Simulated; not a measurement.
Al₂O₃

The calculation's input:

```
crystal:
  lattice:
    - [2.3988000139, 1.3849478338, 4.4627087]
    - [-2.3988000139, 1.3849478338, 4.4627087]
    - [0.0, -2.7698956675, 4.4627087]
  atoms:
    - { symbol: Al, position: [0.69319815, 0.69319815, 0.69319815] }
    - { symbol: Al, position: [0.30680185, 0.30680185, 0.30680185] }
    - { symbol: Al, position: [0.5, 0.5, 0.5] }
    - { symbol: Al, position: [0.0, 0.0, 0.0] }
    - { symbol: O, position: [0.10797252, 0.39603771, 0.72036147] }
    - { symbol: O, position: [0.27963853, 0.89202748, 0.60396229] }
    - { symbol: O, position: [0.60396229, 0.27963853, 0.89202748] }
    - { symbol: O, position: [0.39603771, 0.72036147, 0.10797252] }
    - { symbol: O, position: [0.72036147, 0.10797252, 0.39603771] }
    - { symbol: O, position: [0.89202748, 0.60396229, 0.27963853] }
hamiltonian:
  xc: pbe
  pseudopotentials: { kind: paw }
kpoints:
  mp_grid: { grid: [7, 7, 7] }
scf:
  occupations: { method: fermi_dirac, width: 0.05 }
basis:
  ecutwfc: "300 eV"
output:
  forces: true
  stress: true
  eigenvalues: true
  write_density: true
  write_potential: true
  elf: true
  volumetric_format: npy
```

Launched as:

```sh
dft run input.yaml --threads 4 --pin off --max-ram 11264MiB --backend cpu --events-out ev --progress --plain --runs-dir out
```

Below, planes, directions and counts refer to the conventional cell (a = 4.80 Å, b = 4.80 Å, c = 13.39 Å, α = 90.00°, β = 90.00°, γ = 120.00°).

Space group R-3; a structure from a database of computed crystals, not necessarily the ambient phase; computed pressure about 7 GPa in this cell; the program warned that the cutoff is below the recommended one.

The calculation used an electronic-structure code, Kohn-Sham DFT of a periodic cell, PBE, built-in PAW.

In a PAW calculation such maps are meaningful between the atoms, not at the nuclei.

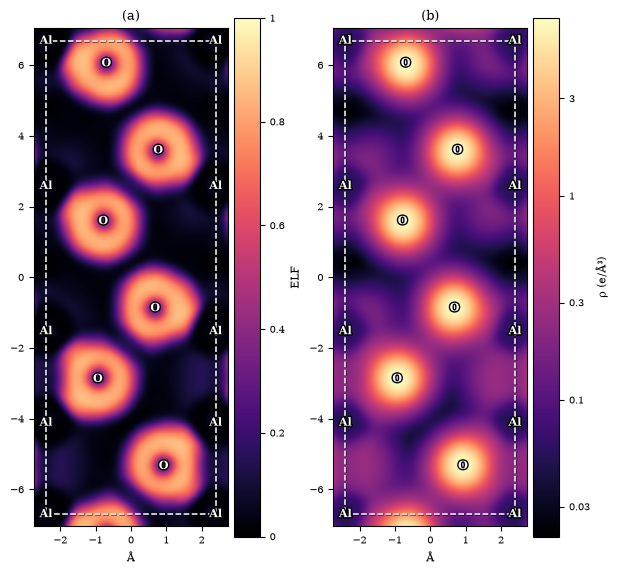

Figure 1. (a) electron localisation function; (b) valence electron density on the (100) plane of the conventional cell.

Read the bonding off the picture.

- The plane passes through Al and O nuclei.
- Al–O (1.83 Å): the density is about 0.69 e/Å³ at the midpoint; the ELF peaks at about 0.85 in the valence shell of O, 0.7 Å from its nucleus, and is about 0.80 at the midpoint.
- Al–O (1.92 Å): the density is about 0.56 e/Å³ at the midpoint; the ELF peaks at about 0.85 in the valence shell of O, 0.7 Å from its nucleus, and is about 0.80 at the midpoint.
- Al–O (2.00 Å): ρ is about 0.49 e/Å³ halfway; the ELF peaks at about 0.85 in the valence shell of O, 0.7 Å from its nucleus, and is about 0.70 at the midpoint.
- Between the atoms the lowest density in this plane is 0.02 e/Å³.

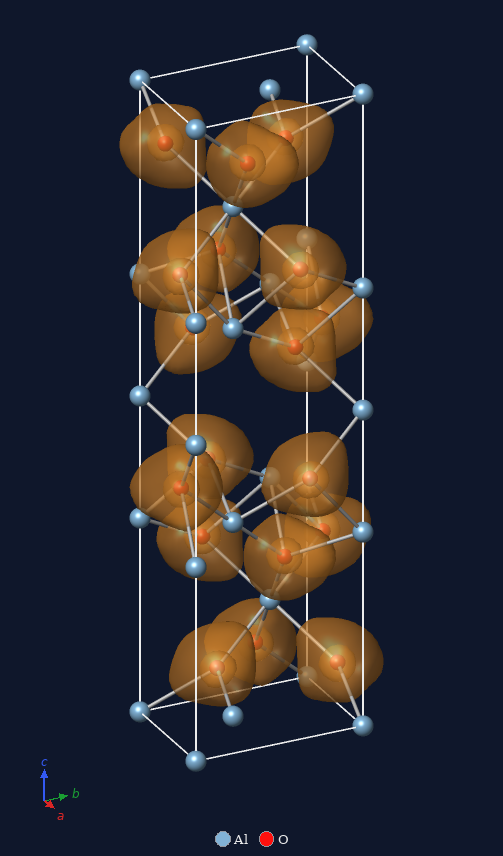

Figure 2. Isosurface of the electron localisation function at 0.7 (orange), seen slightly off an axis. Only the valence region is drawn (cores and ρ < 0.01 e/Å³ removed). Sticks mark near contacts.

What do the ELF domains correspond to?

The surface consists of 18 regions on O in which the atom's valence shell and bonds are merged, counted in one cell of 30 atoms. Regions shared between cells count once.


 Al–O (1.91 Å): the ELF peaks at about 0.85 in the valence shell of O, 0.7 Å from its nucleus, and is about 0.80 at the midpoint.

Does the calculation give a band gap?

It is gapped, with a Kohn–Sham gap of 6.0 eV on the k-point mesh (the band edges may lie off the mesh, which would make the gap smaller).

The PBE single point behind this (10 atoms in its input) took 2.3 s (wall time) on 4 threads of Arm Neoverse V1, with a peak memory of 0.4 GiB. The host was shared, and the program was a development build.
